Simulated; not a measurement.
## Geometry relaxation of Ga₁₄As₇P₇H (charge +10) (part 3 of 4)

The same run, continued: Ga₁₄As₇P₇H (defect cell, 29 atoms in the cell, total charge +10); DFT, PBE, plane waves, PAW, no spin polarisation; cutoff 420 eV, 2×2×2 k-mesh, Gaussian smearing of 0.01 eV. The structure derives from a Materials Project entry. Some settings of this run were made unusual or wrong on purpose.

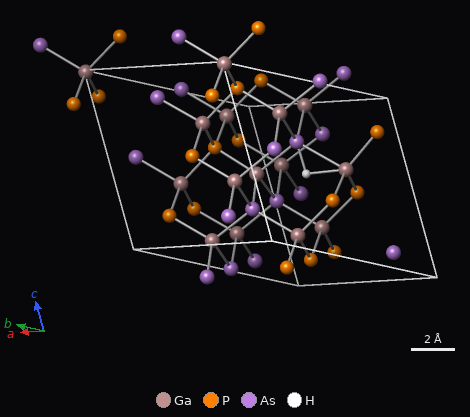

The geometry at step 4 of the log (ball-and-stick view of the cell of the calculation, seen at an oblique angle; bonded neighbours outside the cell are drawn too).

## Output, continued
```
  k-point 3: bands = ["-28.8174", "-28.8017", "-28.7847", "-28.7670", "-28.7603", "-28.7015", "-28.6973", "-28.6722", "-28.6469", "-28.6456", "-28.6291", "-28.6255", "-28.6152", "-28.6089", "-28.5912", "-28.5868", "-28.5862", "-28.5837", "-28.5790", "-28.5783", "-28.5709", "-28.5694", "-28.5688", "-28.5657", "-28.5639", "-28.5599", "-28.5590", "-28.5569", "-28.5532", "-28.5501", "-28.5491", "-28.5444", "-28.5426", "-28.5349", "-28.5317", "-7.6548", "-7.6214", "-7.6028", "-7.5961", "-7.5843",
      "-7.5791", "-7.5738", "-7.5672", "-7.5586", "-7.5533", "-7.5437", "-7.5324", "-7.5273", "-7.5162", "-7.5136", "-7.5097", "-7.5068", "-7.5055", "-7.5004", "-7.4905", "-7.4865", "-7.4757", "-7.4702", "-7.4589", "-7.4543", "-7.4531", "-7.4500", "-7.4459", "-7.4428", "-7.4389", "-7.4376", "-7.4345", "-7.4301", "-7.4284", "-7.4184", "-7.4139", "-7.4111", "-7.3981", "-7.3958", "-7.3897", "-7.3862", "-7.3822", "-7.3777", "-7.3737", "-7.3726",
      "-7.3657", "-7.3637", "-7.3490", "-7.3472", "-7.3422", "-7.3394", "-7.3357", "-7.3294", "-7.3204", "-7.3189", "-7.3120", "-7.3100", "-7.3060", "-7.2996", "-7.2933", "-7.2782", "-7.2765", "-7.2715", "-7.2682", "-7.2634", "-7.2611", "-7.2565", "-7.2520", "-7.2516", "-7.2479", "-4.9592", "-4.5838", "-4.2840", "-4.1333", "-4.0047", "-3.6825", "-3.4643", "-3.3802", "-3.3138", "-3.2125", "-3.1250", "-2.9141", "-2.8379", "-2.7989", "0.5355",
      "0.7597", "0.8386", "0.8604", "1.0027", "1.0516", "1.1223", "1.2032", "1.3119", "2.0611", "2.2310", "2.5688", "3.0402", "3.3792", "3.6095", "3.6752", "3.8292", "3.9875", "4.1099", "4.2372", "4.4033", "4.4773", "4.5776", "4.6320", "4.6863", "4.7257", "4.8526", "4.9346", "5.0555", "5.2369", "5.3163", "5.3878", "5.4195", "5.5040", "5.6725", "5.8149", "5.8475", "6.0127", "6.0763", "6.3019", "6.3681",
      "6.7692", "8.8174", "9.0781", "9.1507", "9.2983", "9.4264", "9.5337", "9.6659", "9.7176", "9.8206", "9.9855", "10.1219", "10.2034", "10.3244", "10.4363", "10.6352", "10.7216", "10.7892", "11.1621", "11.3236", "11.4188", "11.4923", "11.5894", "11.6647", "11.7557", "11.8481", "11.9231", "12.0805"]
--- Relaxed structure (13 steps of the walk, 13 accepted, 0 SCFs on fresh bases) ---
  F+E_penalty+E_count = -92335.40129727 eV   max|allowed force component| = 2.187e-2 eV/Å
  atoms:
    - { symbol: Ga, position: [1.0013660839817735, 0.9943794457946958, 0.9859606933809837] }
    - { symbol: Ga, position: [0.5677601980097097, 0.13538455259222518, 0.27520669147051635] }
    - { symbol: Ga, position: [0.11902500403266864, 0.26246870430695945, 0.5401347756350502] }
    - { symbol: Ga, position: [0.7082049312564365, 0.42100529955373944, 0.8431146951782355] }
    - { symbol: Ga, position: [0.27984658711547583, 0.5646843140931537, 0.12800286732312052] }
    - { symbol: Ga, position: [0.8569119547317718, 0.7104977168617578, 0.4139704754964243] }
    - { symbol: Ga, position: [0.4201466731873794, 0.8515746995099218, 0.7015991935027235] }
    - { symbol: Ga, position: [0.535731262897521, 0.5215794622466238, 0.4789099295528622] }
    - { symbol: Ga, position: [0.07513203026701293, 0.6557736786777808, 0.7805438656532036] }
    - { symbol: Ga, position: [0.6646434460663386, 0.7928827960290752, 0.07150747554433007] }
    - { symbol: Ga, position: [0.22761296783841617, 0.9294018307188199, 0.3503008154916941] }
    - { symbol: Ga, position: [0.786169612905643, 0.0741663858561683, 0.6572898698421914] }
    - { symbol: Ga, position: [0.37161737858604144, 0.2154071555306466, 0.9424259464695905] }
    - { symbol: Ga, position: [0.9336860748117682, 0.37012838834730205, 0.21044043499720422] }
    - { symbol: P, position: [0.6362813577773994, 0.6365784382907275, 0.6248829826295471] }
    - { symbol: P, position: [0.1979865633150127, 0.7720874233563265, 0.9054516726866237] }
    - { symbol: P, position: [0.7773322788064521, 0.9188136695267548, 0.19260552595375868] }
    - { symbol: P, position: [0.3436640773870414, 0.05136331874675623, 0.47480300503011375] }
    - { symbol: P, position: [0.9115843012167815, 0.20033139245603004, 0.7670420687367779] }
    - { symbol: P, position: [0.4911047651420307, 0.34587522162469464, 0.056484521842974894] }
    - { symbol: P, position: [0.05598298037455604, 0.48975432466852037, 0.3301791182908909] }
    - { symbol: As, position: [0.1210281097035155, 0.12832341139156647, 0.11709180001067375] }
    - { symbol: As, position: [0.6971147370561547, 0.25923812092920356, 0.4073471290353697] }
    - { symbol: As, position: [0.30324662911225864, 0.42687469895561575, 0.6985475415095604] }
    - { symbol: As, position: [0.8385991416557722, 0.5522132796735055, 0.9670016508579096] }
    - { symbol: As, position: [0.4154788209320773, 0.6956524437151512, 0.24631051195659953] }
    - { symbol: As, position: [0.980196872126526, 0.8467879209526458, 0.5405399589537103] }
    - { symbol: As, position: [0.5439999658682683, 0.9755709620226348, 0.837509102506048] }
    - { symbol: H, position: [0.27507960303819823, 0.321929615371, 0.6012619389613137] }
```

## Trajectory as extended XYZ (Å, eV, eV/Å), 13 frames, from step=1 to step=13
```
29
Lattice="1.9882 -5.7393 6.4981 3.9763 4.5915 6.4981 -5.9645 1.1479 6.4981" Properties=species:S:1:pos:R:3:forces:R:3 step=1 energy=-92333.72743
Ga    0.0293   -0.0083   19.4460    0.0221  -0.0087  -0.4228
Ga    0.0189   -2.2735    6.4401   -0.1165  -0.2239  -0.3506
Ga   -1.8601    1.0573    6.4788   -0.4778   0.3808  -0.9945
Ga   -1.9680   -1.1768   12.9407    0.0562   0.0350  -0.3994
Ga    2.0294    1.1331    6.4287   -0.0678   0.0338  -0.2616
Ga    2.0081   -1.1393   12.9369    0.0229   0.0169  -0.3200
Ga    0.0021    2.2742   12.9464   -0.0124  -0.0527  -0.2411
Ga    0.0045   -0.0207    9.7891    0.0284  -0.0317   0.5830
Ga   -1.9758    3.4735    9.8179    0.1352   0.2831   0.3241
Ga    3.9881   -0.0054    9.8015    0.0397   0.0218   0.4500
Ga    1.9890    3.4241    9.7766    0.1110  -0.0208   0.3240
Ga   -1.9682   -3.4597    9.8238   -0.0053   0.0105   0.3932
Ga   -4.0023   -0.0341    9.8185   -0.1218  -0.1828   0.3022
Ga    2.0000   -3.4407    9.7777    0.0824  -0.1457   0.3768
P     0.0111   -0.0151   12.1880   -0.0843  -0.0404   0.2177
P    -1.9764    3.4330   12.1974   -0.0043   0.0409   0.1353
P     4.0041   -0.0071   12.1846    0.0175   0.0557   0.2161
P    -2.0206   -1.1947    5.6528    0.2044  -0.0809   0.2194
P    -1.9385   -3.4791   12.2065    0.2738  -0.2008   0.3869
P     1.9998   -1.1664    5.6968    0.1178   0.0297   0.1800
P     0.0340    2.3193    5.6520    0.1211  -0.0957   0.2276
As    0.0029   -0.0063    2.4328   -0.0173   0.0146  -0.1675
As    0.0121   -2.3186    8.9463   -0.0988   0.0064  -0.3680
As   -2.0143    1.1613    8.9852    0.3537  -0.2948  -0.2160
As   -1.9760   -1.1490   15.4193    0.0473  -0.0197  -0.2277
As    1.9819    1.1078    8.9354    0.1587   0.0842  -0.3542
As    1.9993   -1.1510   15.4187   -0.0651   0.0062  -0.2625
As    0.0191    2.2752   15.4321    0.0148  -0.0779  -0.2923
H    -0.5557    0.3261    7.4658   -0.7357   0.4572   0.5418
29
Lattice="1.9882 -5.7393 6.4981 3.9763 4.5915 6.4981 -5.9645 1.1479 6.4981" Properties=species:S:1:pos:R:3:forces:R:3 step=2 energy=-92334.28435
Ga    0.0330   -0.0118   19.4156   -0.0077  -0.0216  -0.3041
Ga    0.0193   -2.2906    6.4105   -0.0934  -0.1230  -0.2420
Ga   -1.8986    1.0864    6.4039   -0.3720   0.2791  -0.9752
Ga   -1.9651   -1.1780   12.9133    0.0175   0.0200  -0.2923
Ga    2.0308    1.1327    6.4051   -0.1194   0.0103  -0.1839
Ga    2.0116   -1.1419   12.9123    0.0154   0.0034  -0.2512
Ga    0.0051    2.2722   12.9249   -0.0263  -0.0163  -0.2224
Ga    0.0259   -0.0288    9.8311    0.1105  -0.0584   0.4417
Ga   -1.9606    3.4829    9.8316    0.1092   0.2076   0.2002
Ga    3.9947   -0.0083    9.8325    0.0189  -0.0135   0.3108
Ga    1.9997    3.4235    9.7976    0.0311  -0.0145   0.2454
Ga   -1.9650   -3.4608    9.8540    0.0016   0.0313   0.2907
Ga   -4.0019   -0.0517    9.8333   -0.1056  -0.1638   0.1833
Ga    2.0060   -3.4504    9.7994    0.0603  -0.0588   0.2802
P     0.0102   -0.0188   12.2150   -0.0386  -0.0456   0.1705
P    -1.9735    3.4329   12.2051    0.0592   0.0144   0.0699
P     4.0076   -0.0114   12.2045    0.0132   0.0202   0.1544
P    -2.0072   -1.1980    5.6684    0.1761  -0.0372   0.1432
P    -1.9341   -3.4832   12.2312    0.1437  -0.0870   0.2551
P     2.0055   -1.1683    5.7089    0.0986   0.0308   0.1074
P     0.0422    2.3136    5.6672    0.0928  -0.0873   0.1363
As    0.0082   -0.0102    2.4132    0.0258  -0.0051  -0.1219
As    0.0107   -2.3225    8.9196   -0.0394   0.0098  -0.2445
As   -1.9859    1.1400    8.9588    0.5434  -0.3491  -0.2921
As   -1.9696   -1.1512   15.4003    0.0174  -0.0096  -0.1504
As    1.9988    1.1109    8.9105    0.1054   0.0230  -0.2417
As    2.0061   -1.1474   15.3965    0.0151  -0.0001  -0.1891
As    0.0229    2.2608   15.4088    0.0340  -0.0847  -0.2183
H    -0.6985    0.4162    7.5633   -0.8861   0.5255   0.9385
29
Lattice="1.9882 -5.7393 6.4981 3.9763 4.5915 6.4981 -5.9645 1.1479 6.4981" Properties=species:S:1:pos:R:3:forces:R:3 step=3 energy=-92334.76163
Ga    0.0327   -0.0167   19.3942   -0.0186  -0.0324  -0.2053
Ga    0.0202   -2.2995    6.3907   -0.0515  -0.0546  -0.1468
Ga   -1.9209    1.1037    6.3387   -0.2629   0.1908  -0.9257
Ga   -1.9654   -1.1768   12.8941   -0.0010   0.0187  -0.1958
Ga    2.0288    1.1319    6.3883   -0.1268  -0.0045  -0.1108
Ga    2.0152   -1.1456   12.8935    0.0108  -0.0068  -0.1815
Ga    0.0081    2.2716   12.9049   -0.0307   0.0069  -0.1836
Ga    0.0506   -0.0395    9.8645    0.1510  -0.0784   0.3548
Ga   -1.9469    3.4913    9.8372    0.0712   0.1287   0.1103
Ga    3.9997   -0.0125    9.8529    0.0014  -0.0261   0.2146
Ga    2.0060    3.4217    9.8114   -0.0099  -0.0137   0.1817
Ga   -1.9617   -3.4592    9.8728   -0.0030   0.0455   0.2049
Ga   -4.0009   -0.0683    9.8394   -0.0692  -0.1181   0.0928
Ga    2.0115   -3.4557    9.8137    0.0490  -0.0158   0.1949
P     0.0115   -0.0230   12.2365   -0.0137  -0.0512   0.1409
P    -1.9699    3.4306   12.2067    0.0808   0.0078   0.0182
P     4.0097   -0.0145   12.2175    0.0093   0.0037   0.1029
P    -1.9959   -1.2001    5.6765    0.1387   0.0078   0.0933
P    -1.9400   -3.4801   12.2442    0.0239  -0.0103   0.1496
P     2.0093   -1.1684    5.7133    0.0620   0.0242   0.0401
P     0.0486    2.3089    5.6743    0.0451  -0.0819   0.0948
As    0.0137   -0.0139    2.3999    0.0516  -0.0150  -0.0925
As    0.0125   -2.3249    8.9016   -0.0130  -0.0005  -0.1680
As   -1.9538    1.1192    8.9438    0.4688  -0.2626  -0.1692
As   -1.9652   -1.1528   15.3870    0.0214  -0.0119  -0.1096
As    2.0122    1.1104    8.8932    0.0875   0.0006  -0.1828
As    2.0157   -1.1436   15.3795    0.0627   0.0046  -0.1487
As    0.0266    2.2469   15.3889    0.0437  -0.0963  -0.1668
H    -0.8340    0.4978    7.6772   -0.7796   0.4401   0.9937
29
Lattice="1.9882 -5.7393 6.4981 3.9763 4.5915 6.4981 -5.9645 1.1479 6.4981" Properties=species:S:1:pos:R:3:forces:R:3 step=4 energy=-92335.06474
Ga    0.0289   -0.0222   19.3749   -0.0243  -0.0478  -0.0924
Ga    0.0205   -2.3023    6.3774    0.0228  -0.0206  -0.0681
Ga   -1.9393    1.1176    6.2388   -0.0896   0.0619  -0.5735
Ga   -1.9684   -1.1736   12.8764   -0.0235   0.0287  -0.0875
Ga    2.0188    1.1312    6.3765   -0.0415  -0.0072  -0.0707
Ga    2.0179   -1.1491   12.8747    0.0183  -0.0089  -0.0946
Ga    0.0080    2.2731   12.8825   -0.0090   0.0181  -0.1179
Ga    0.0816   -0.0549    9.9043    0.2110  -0.1116   0.2655
Ga   -1.9370    3.4999    9.8408    0.0481  -0.0089   0.0198
Ga    4.0001   -0.0175    9.8722    0.0096  -0.0352   0.1202
Ga    2.0047    3.4194    9.8270    0.0163  -0.0180   0.0707
Ga   -1.9612   -3.4530    9.8908   -0.0050   0.0295   0.1006
Ga   -4.0018   -0.0819    9.8411    0.0626  -0.0337  -0.0005
Ga    2.0173   -3.4553    9.8297    0.0424  -0.0050   0.0727
P     0.0123   -0.0290   12.2590    0.0060  -0.0316   0.1506
P    -1.9647    3.4287   12.2053    0.0247  -0.0096  -0.0135
P     4.0103   -0.0146   12.2290    0.0085   0.0065   0.0713
P    -1.9835   -1.2007    5.6831    0.0644   0.0089   0.0712
P    -1.9523   -3.4729   12.2537   -0.1013   0.0586   0.0424
P     2.0122   -1.1660    5.7126    0.0068   0.0090  -0.0053
P     0.0530    2.3034    5.6808    0.0131  -0.0488   0.0825
As    0.0209   -0.0166    2.3894    0.0212  -0.0134  -0.0793
As    0.0142   -2.3266    8.8865    0.0032  -0.0080  -0.1015
As   -1.9034    1.0939    8.9331   -0.5562   0.3223   0.8590
As   -1.9618   -1.1542   15.3746    0.0161  -0.0079  -0.0897
As    2.0234    1.1084    8.8752    0.0615   0.0073  -0.1057
As    2.0281   -1.1401   15.3622    0.0746   0.0227  -0.1100
As    0.0314    2.2316   15.3689    0.0234  -0.0886  -0.1173
H    -0.9524    0.5620    7.8160    0.0967  -0.0696  -0.1991
29
Lattice="1.9882 -5.7393 6.4981 3.9763 4.5915 6.4981 -5.9645 1.1479 6.4981" Properties=species:S:1:pos:R:3:forces:R:3 step=5 energy=-92335.22294
Ga    0.0061   -0.0606   19.3473   -0.0041  -0.0788  -0.0962
Ga    0.0220   -2.3012    6.3912    0.0656  -0.0053  -0.0142
Ga   -1.9845    1.1493    6.1795   -0.0620   0.0395  -0.2352
Ga   -2.0244   -1.1579   12.8553   -0.0334   0.0203  -0.1165
Ga    2.0222    1.1099    6.3535    0.0208  -0.0020  -0.0071
Ga    2.0500   -1.2013   12.8755    0.0278  -0.0859  -0.2376
Ga    0.0176    2.3041   12.8393    0.0189   0.1139  -0.1991
Ga    0.1306   -0.0601   10.0635    0.0164   0.0419   0.1128
Ga   -1.8761    3.5914    9.7853   -0.0180  -0.2248   0.0411
Ga    3.9984   -0.0343    9.9040    0.0424  -0.0033   0.0853
Ga    2.0441    3.3823    9.8367    0.0178  -0.0272   0.1343
Ga   -1.9383   -3.4181    9.8881   -0.0135  -0.0049   0.0429
Ga   -4.0418   -0.1677    9.7807    0.1933   0.1504  -0.0435
Ga    2.0555   -3.4564    9.8287   -0.0038  -0.0090   0.0309
P     0.0267   -0.0495   12.4475   -0.0685  -0.0014  -0.3275
P    -1.9676    3.4093   12.1401   -0.0089   0.0111   0.1218
P     4.0025   -0.0150   12.2570    0.0082   0.1071  -0.0174
P    -1.9604   -1.1695    5.6947   -0.0827  -0.1260  -0.0503
P    -2.0170   -3.4493   12.2465    0.1281  -0.0255  -0.0440
P     1.9790   -1.1681    5.6420   -0.0084  -0.0326   0.1312
P     0.0449    2.2627    5.6831    0.0470   0.0946   0.0207
As    0.0257   -0.0105    2.3500    0.0281   0.0325   0.0365
As    0.0468   -2.2745    8.9048   -0.0202  -0.0643  -0.0753
As   -1.9094    1.1068    9.0916   -0.1404   0.0677   0.3852
As   -1.9484   -1.1434   15.3266   -0.0511  -0.0465   0.1024
As    2.0177    1.0726    8.8730   -0.0041   0.0153  -0.1808
As    2.1204   -1.1042   15.3202    0.0436   0.0454   0.2350
As    0.0235    2.1560   15.3063    0.0134  -0.0655   0.1718
H    -1.0880    0.6362    7.8243   -0.1523   0.0630  -0.0070
29
Lattice="1.9882 -5.7393 6.4981 3.9763 4.5915 6.4981 -5.9645 1.1479 6.4981" Properties=species:S:1:pos:R:3:forces:R:3 step=6 energy=-92335.32834
Ga    0.0113   -0.0625   19.3306   -0.0161  -0.0002   0.0104
Ga    0.0337   -2.2989    6.3867    0.0261   0.0482   0.0001
Ga   -1.9883    1.1443    6.0943    0.1051  -0.0309   0.0522
Ga   -2.0212   -1.1591   12.8404    0.0233   0.0242   0.0190
Ga    2.0194    1.1076    6.3323   -0.0222   0.0012  -0.0500
Ga    2.0559   -1.1977   12.8509   -0.0532   0.0125  -0.0052
Ga    0.0201    2.3051   12.8152   -0.0196   0.0204   0.0258
Ga    0.1570   -0.0568   10.0438    0.0133  -0.0111  -0.0749
Ga   -1.8687    3.5805    9.8191   -0.0060  -0.0210  -0.0066
Ga    4.0062   -0.0433    9.9164   -0.0125  -0.0069   0.0233
Ga    2.0708    3.3576    9.8441   -0.0254  -0.0664   0.0007
Ga   -1.9288   -3.4188    9.8864   -0.0562  -0.0082  -0.0203
Ga   -4.0215   -0.1632    9.7943    0.0144  -0.0201  -0.0327
Ga    2.0560   -3.4629    9.8311   -0.0490  -0.0211  -0.0162
P     0.0240   -0.0512   12.3980    0.0068  -0.0037  -0.0267
P    -1.9690    3.4074   12.1690    0.0460   0.0584   0.0897
P     4.0106   -0.0007   12.2613    0.0479  -0.0281   0.0021
P    -1.9581   -1.1933    5.6872   -0.0188   0.0129   0.0498
P    -2.0116   -3.4469   12.2317    0.0463  -0.0383   0.0042
P     1.9848   -1.1718    5.6577   -0.0623  -0.0431   0.1118
P     0.0514    2.2734    5.6794   -0.0050  -0.0238   0.0531
As    0.0448   -0.0110    2.3464    0.0349   0.0213  -0.0029
As    0.0511   -2.2847    8.8856    0.0232   0.0388  -0.0041
As   -1.9533    1.1348    9.2430    0.2027  -0.1191  -0.2396
As   -1.9465   -1.1619   15.3356    0.0333  -0.0118  -0.0530
As    2.0394    1.0659    8.8250    0.0039  -0.0047   0.0102
As    2.1401   -1.1117   15.3425   -0.0254   0.0231   0.0230
As    0.0298    2.1460   15.3179    0.0148   0.0534  -0.0134
H    -1.2614    0.7124    7.8703   -0.2704   0.1440   0.0702
```

Cost: the run behind this (29 atoms in its input) took 2.4 min (wall time) on 4 threads of Intel Xeon 6975P-C (Granite Rapids), with a peak memory of 2.4 GiB. Command: `dft run input.yaml --threads 4 --pin off --max-ram 10240MiB --backend cpu --events-out ev --progress --plain --runs-dir out`. The host was shared with other jobs. The program was a development build.
